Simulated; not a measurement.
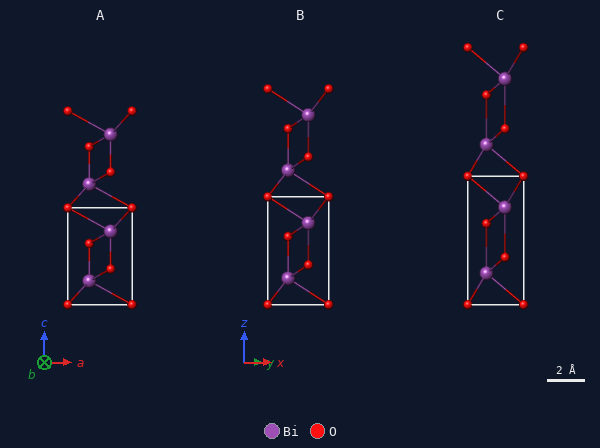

A crystal of Bi2O3 (P-3m1): the ratio of the cell's length along z to its lengths across, counted as 1 for the reference, is changed at fixed volume (a c/a path), with the atoms kept at their fractional coordinates. x, y and z are the Cartesian axes of the input. A ball-and-stick model of the cell of the calculation, repeated 1 × 2 × 2 with one cell outlined, seen along the b axis.

Level of theory: DFT LDA, scalar-relativistic, plane waves, PAW. Set-up: plane-wave cutoff 420 eV; k-point mesh 9 × 9 × 6; occupations gaussian; smearing width 0.05 eV; no spin polarisation. Energies (free energies at the smearing named) are counted from the cell as listed in its source, which wasn't relaxed.

**Order these geometries by energy, lowest first.**

Lowest first: B (the relative ratio 1.00, 0.0 meV/atom), A (the relative ratio 0.85, 93.5 meV/atom), C (the relative ratio 1.30, 151.3 meV/atom). Over the whole scan: of the computed points the lowest is at the relative ratio 1.00, 0.0 meV/atom. The unrelaxed reference is under a pressure of −4.3 GPa. The distortion keeps the space group P-3m1. At the relative ratio 1.30 the cell of the drawing goes a 3.854 → 3.531 Å, b 3.854 → 3.531 Å, c 5.927 → 7.060 Å.

Cost: 9 of the runs behind this (LDA single point; inputs of 5 atoms) took 8.5 to 13 s of wall time each (median 10 s), on one thread (processor not recorded). Launch command: `dft run input.yaml --threads 1 --pin off --max-ram 1228MiB --backend cpu --events-out ev --progress --plain --runs-dir out`. The program was a development build.
